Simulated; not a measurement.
**Run report: Al₂Ru, single-point calculation (part 1 of 2)**

The run: single-point calculation of Al₂Ru (slab, 24 atoms in the cell). Method and program: DFT PBE, scalar-relativistic, plane waves, PAW, no spin polarisation.

The structure derives from a Materials Project entry. It belongs to a series of runs on one base structure; here: (0 1 1) slab cut from the bulk. Figures and captions count atoms from 1; the log counts them from 0 in places.

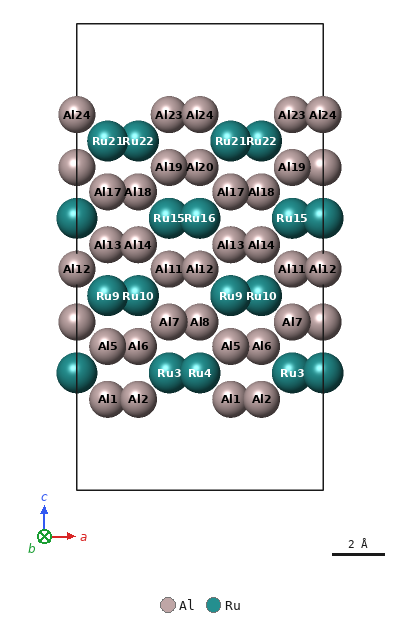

*The input geometry (spheres-only view of the 2 × 1 repeat of the cell, with the vacuum cut short, along the b axis; atoms are numbered from 1 in the order of the input). An atom can appear more than once, as a periodic image.*

Summary

| quantity | value |
| --- | --- |
| outcome | converged |
| electrons treated | 176 |
| free energy | −55637.4666 eV |
| work function, top face | 4.34 eV |
| work function, bottom face | 4.34 eV |
| Fermi energy | 3.798 eV |
| gap on the k-point mesh | none (metallic) |
| work function (upper face) | 4.34 eV |
| largest force (length of the vector) | 0.502 eV/Å |
| hardware | 2 threads of Intel Xeon @ 2.50GHz (Skylake/Cascade Lake), 189 GiB of memory available, shared host |
| wall time | 2.8 min (CPU time 5.5 min) |
| peak memory | 1.7 GiB |

Remarks

Warnings of the run: the exchange-correlation potential is rough where the density is thin.

The input
```yaml
crystal:
  lattice:
    - [4.7381310012, 0.0, 0.0]
    - [0.0, 5.9772340227, 0.0]
    - [0.0, 0.0, 25.9627196669]
  atoms:
    - { symbol: Al, position: [0.25, 0.7985771501, 0.2888757455] }
    - { symbol: Al, position: [0.5, 0.2985771501, 0.2888757455] }
    - { symbol: Ru, position: [0.75, 0.9537485759, 0.3280725335] }
    - { symbol: Ru, position: [0.0, 0.4537485759, 0.3280725335] }
    - { symbol: Al, position: [0.25, 0.1089200017, 0.3672693216] }
    - { symbol: Al, position: [0.5, 0.6089200017, 0.3672693216] }
    - { symbol: Al, position: [0.75, 0.252325726, 0.4034940565] }
    - { symbol: Al, position: [0.0, 0.752325726, 0.4034940565] }
    - { symbol: Ru, position: [0.25, 0.4074971518, 0.4426908445] }
    - { symbol: Ru, position: [0.5, 0.9074971518, 0.4426908445] }
    - { symbol: Al, position: [0.75, 0.5626685776, 0.4818876325] }
    - { symbol: Al, position: [0.0, 0.0626685776, 0.4818876325] }
    - { symbol: Al, position: [0.25, 0.7060743019, 0.5181123675] }
    - { symbol: Al, position: [0.5, 0.2060743019, 0.5181123675] }
    - { symbol: Ru, position: [0.75, 0.8612457277, 0.5573091555] }
    - { symbol: Ru, position: [0.0, 0.3612457277, 0.5573091555] }
    - { symbol: Al, position: [0.25, 0.0164171535, 0.5965059435] }
    - { symbol: Al, position: [0.5, 0.5164171535, 0.5965059435] }
    - { symbol: Al, position: [0.75, 0.1598228778, 0.6327306784] }
    - { symbol: Al, position: [0.0, 0.6598228778, 0.6327306784] }
    - { symbol: Ru, position: [0.25, 0.3149943036, 0.6719274665] }
    - { symbol: Ru, position: [0.5, 0.8149943036, 0.6719274665] }
    - { symbol: Al, position: [0.75, 0.4701657294, 0.7111242545] }
    - { symbol: Al, position: [0.0, 0.9701657294, 0.7111242545] }
basis:
  ecutwfc: 420
kpoints:
  mp_grid: { grid: [7, 6, 1] }
hamiltonian:
  xc: pbe
scf:
  occupations: { method: gaussian, width: 0.05 }
output:
  forces: true
  stress: true
  eigenvalues: true
  write_density: true
  write_potential: true
  elf: true
  volumetric_format: npy
efield:
  axis: 3
  dipole_correction: true
  ramp_width: 0.04
```

Launch command:
```bash
dft run input.yaml --threads 2 --pin off --max-ram 5120MiB --backend cpu --events-out ev --progress --plain --runs-dir out
```

Output
```
Engine: dft, x86_64-unknown-linux-gnu
Pseudopotentials: kind: paw
Pseudopotential: Al, paw, valence charge 3, recommended cutoff 420 eV (normal), Al.paw
Pseudopotential: Ru, paw, valence charge 16, recommended cutoff 420 eV (normal), Ru.paw
Functional definition: PBE
  parameter kappa = 0.804
  parameter beta = 0.06672455060314922
  exchange = pbe_x(kappa = kappa, mu = beta*pi^2/3)
  correlation = pbe_c(beta = beta)
Crystal: 24 atoms, lattice volume = 735.288 Å³
Basis set: ecut = 420 eV, 14323 PW (Γ), exchange–correlation on 64×80×360 points (8 copies of the dense FFT grid, shifted against one another)
Bands: 112, of which v1, the nominal top of the filled ones, is band 88 counted from 1 (87 counted from 0)
Symmetry: 2 space group operations
k-points: 16 of 42 (time reversal used)
Non-local potential: Al, projectors of the file, l = 0: 2, l = 1: 2, l = 2: 1
Non-local potential: Ru, projectors of the file, l = 0: 3, l = 1: 2, l = 2: 2, l = 3: 1
PAW form: soft (Blöchl's): semilocal exchange-correlation on the pseudo side does not see the compensation charge
PAW one-centre angular grid: Al, 110 points (default); XC on 64 Gauss nodes
PAW one-centre angular grid: Ru, 590 points (default); XC on 64 Gauss nodes
Initial density: superposition of atomic densities (neutral atoms: chi_scale 0, normalization atom), corrected by the library's trained network
Initial wavefunctions: pseudopotential atomic-orbital guess
Functional: x = pbe(κ = 0.804, μ = 0.2195149727645171), c = pbe(β = 0.06672455060314922)
SCF iter   1: F=—  HF=-55637.501528 eV  |F-HF|=—  |Δ(HF+E_count)|=         —  Δρ=4.38e-3  dr2=5.65e-1  ethr=1.77e-3  p=0.000 e·Å  D=1.54e-13 V/Å  ΔV_dip=-0.00 eV  dr2_dipole=6.74e-7  V_vac-E_F(+/−)=4.41/4.41 eV  ⟨swp⟩=8.9  Hψ=8713  notcnv=0  defer=65
efield: sawtooth ramp at fractional position 0.9800 (placed from the atoms, in the widest stretch of the axis that holds none; the zero of the levels goes with the place), width 0.0400; the density the first Hamiltonian is built on has a dipole p = 0.000 e·Å; the dipole correction subtracts the counter field D = 1.54e-13 V/Å, which shifts the + side's vacuum level by -0.00 eV against the − side's; the planar-averaged density in the ramp window peaks in size at 3.7e-5 e/Å³
preconditioner: auto → LDOS  [metal: Δε(μ)=0.014 eV  Ē_g=5.583 eV  σ=0.050 eV  W_gap=0.15  n_scr=122 (ndim 8)  ℏωp=14.5 eV  f_vac=0.449  D(μ)=10.31/eV (n_scr^D=44)  β→1.0]
SCF iter   2: F=—  HF=-55637.483790 eV  |F-HF|=—  |Δ(HF+E_count)|=   1.77e-2  Δρ=3.07e-3  dr2=1.42e-1  ethr=3.21e-4  p=0.000 e·Å  D=1.37e-5 V/Å  ΔV_dip=-0.00 eV  dr2_dipole=3.21e-5  V_vac-E_F(+/−)=4.32/4.32 eV  ⟨swp⟩=2.9  Hψ=3213  notcnv=0  defer=253
SCF iter   3: F=—  HF=-55637.469869 eV  |F-HF|=—  |Δ(HF+E_count)|=   1.39e-2  Δρ=1.40e-3  dr2=2.97e-2  ethr=8.06e-5  p=0.000 e·Å  D=7.58e-6 V/Å  ΔV_dip=-0.00 eV  dr2_dipole=3.55e-7  V_vac-E_F(+/−)=4.34/4.34 eV  ⟨swp⟩=2.0  Hψ=2433  notcnv=0  defer=253
SCF iter   4: F=—  HF=-55637.466715 eV  |F-HF|=—  |Δ(HF+E_count)|=   3.15e-3  Δρ=3.11e-4  dr2=2.02e-3  ethr=1.69e-5  p=0.000 e·Å  D=3.17e-6 V/Å  ΔV_dip=-0.00 eV  dr2_dipole=1.60e-8  V_vac-E_F(+/−)=4.34/4.34 eV  ⟨swp⟩=3.0  Hψ=2996  notcnv=0  defer=253
SCF iter   5: F=—  HF=-55637.466632 eV  |F-HF|=—  |Δ(HF+E_count)|=   8.37e-5  Δρ=1.35e-4  dr2=3.50e-4  ethr=1.15e-6  p=0.000 e·Å  D=1.38e-6 V/Å  ΔV_dip=-0.00 eV  dr2_dipole=5.30e-9  V_vac-E_F(+/−)=4.34/4.34 eV  ⟨swp⟩=2.2  Hψ=2416  notcnv=0  defer=253
SCF iter   6: F=—  HF=-55637.466607 eV  |F-HF|=—  |Δ(HF+E_count)|=   2.47e-5  Δρ=6.53e-5  dr2=6.38e-5  ethr=1.99e-7  p=0.000 e·Å  D=7.84e-7 V/Å  ΔV_dip=-0.00 eV  dr2_dipole=1.20e-10  V_vac-E_F(+/−)=4.34/4.34 eV  ⟨swp⟩=2.4  Hψ=2709  notcnv=0  defer=253
SCF iter   7: F=—  HF=-55637.466628 eV  |F-HF|=—  |Δ(HF+E_count)|=   2.16e-5  Δρ=2.47e-5  dr2=6.72e-6  ethr=3.63e-8  p=0.000 e·Å  D=2.24e-7 V/Å  ΔV_dip=-0.00 eV  dr2_dipole=4.19e-8  V_vac-E_F(+/−)=4.34/4.34 eV  ⟨swp⟩=2.1  Hψ=2555  notcnv=0  defer=253
SCF iter   8: F=—  HF=-55637.466633 eV  |F-HF|=—  |Δ(HF+E_count)|=   4.36e-6  Δρ=9.27e-6  dr2=6.64e-7  ethr=3.82e-9  p=-0.000 e·Å  D=-3.54e-7 V/Å  ΔV_dip=0.00 eV  dr2_dipole=1.64e-9  V_vac-E_F(+/−)=4.34/4.34 eV  ⟨swp⟩=2.0  Hψ=2390  notcnv=0  defer=253
SCF iter   9: F=-55637.466634 eV  HF=-55637.466634 eV  |F-HF|=5.61e-8  |Δ(HF+E_count)|=   1.05e-6  Δρ=3.06e-6  dr2=8.13e-8  ethr=5.68e-11  p=-0.000 e·Å  D=-3.03e-7 V/Å  ΔV_dip=0.00 eV  dr2_dipole=5.75e-11  V_vac-E_F(+/−)=4.34/4.34 eV  ⟨swp⟩=25.7  Hψ=17451  notcnv=0
SCF 1 converged in 9 iterations: F = -55637.466634 eV  dr2 = 8.13e-8
  greatest PAW one-centre occupation: 0.998 electrons in one spin orbital (limit 2), on the Ru atom at site 3 (counted from 0), in its partial waves of l = 0
WARN: The output density's exchange-correlation potential varies sharply where the density is thin. Do not read a vacuum level from v_tot or v_xc, or from such a field of the output density. On a cell that repeats whose density bears no net charge and no dipole along the vacuum's axis use v_es (v_loc + v_h of the components); under efield.dipole_correction with no amplitude use v_es + v_field, which holds any external_charges[].barrier, or the levels of the report's work_function block, which leave it out; under a non-zero efield.amplitude the vacuum is tilted and has no level; on a cell that repeats and bears such a dipole with no correction it is tilted too, and efield.dipole_correction with no amplitude gives each side of its ramp a level where efield: is served; in a cell that repeats whose density bears a net charge (total_charge, or a fill off its count) it is curved and has none; of a slab under crystal.periodic whose density bears no net charge use v_es, which has a level on each side, short of where the two are joined; of another it falls or rises all the way out and has none; of a slab beside external_charges read slab_vacuum_level instead, which it has where they leave it neutral. The grid or the basis barely resolves most such structure, and the values can differ between equally converged runs; as a rule a tighter scf.convergence.dr2_threshold does not remove it. Where the density itself ripples (under the LDA too) a higher basis.ecutwfc lessens it. The files hold the spikes' plane waves up to the density's cutoff. Files: v_tot_of_output_density and the like, and their columns of v_z.tsv (output.write_potential); v_xc_of_output_density and the like, and their columns of v_comp_z.tsv (output.write_potential_components). Measured: with its Gaussian average of σ = 0.25 Å subtracted twice, the exchange-correlation potential is over 0.1 eV at 4 of the grid points where the equally averaged density (valence and model cores) is under 1e-3 e/Å³, and 0.111 eV at the most among them, at an averaged density of 2.2e-8 e/Å³. The input density's (outcome.potential() and, of a run that writes arrays, v_tot and v_xc) is over 0.1 eV, so measured, at 90 points of its own thin density, 0.145 eV at the most. See output.write_potential in the manual, Limitations
SCF converged after 9 iterations
Free energy (F): -55637.466634 eV
Harris-Foulkes:  -55637.466634 eV  (|F-HF|=5.61e-8)
Internal energy: -55637.451790 eV  (E = F + TS)
E sigma→0 (E₀):  -55637.459212 eV
Entropy (-TS):   -0.014844 eV (-0.618 meV/atom)
Fermi energy:    3.797788 eV
Dipole field:    D = 0.000005 V/Å  (p = 0.000020 e·Å, saw-weighted, corrected)
Work function:   Φ+ = 4.3417 eV   Φ− = 4.3418 eV
Levels:          The Fermi level and band energies are counted from a zero that moves with the ramp; work functions are not
--- Per-component energies (eV) ---
  E_band       = -2836.769535
  E_kinetic    = 4497.177570
  E_local      = -145036.471278  (includes V_loc(G=0)·N_el)
  E_nonlocal   = 2918.912946
  E_hartree    = 69501.755972
  E_xc         = -2161.502978
  E_vxc        = -2378.028127  (∫ρ·V_xc dr)
  E_paw        = -35170.936550  (= ΣΔE_a)
  E_vpaw       = -1841.841860  (= ΣTr[D̂ρ^β])
  E_aug_tail   = -0.001487  (compensation charges beyond the density's cutoff)
  E_efield     = 0.000000  (sawtooth field / dipole correction)
  E_vefield    = 0.000000  (∫n·V_field dr)
  E_ewald      = 49813.614015
  E_smearing   = -0.014844  (= −TS)
  E_closure    = 0.000000  (closes the sum)
  Σ components = -55637.466634   (vs F -55637.466634, Δ=0.00e0)
```
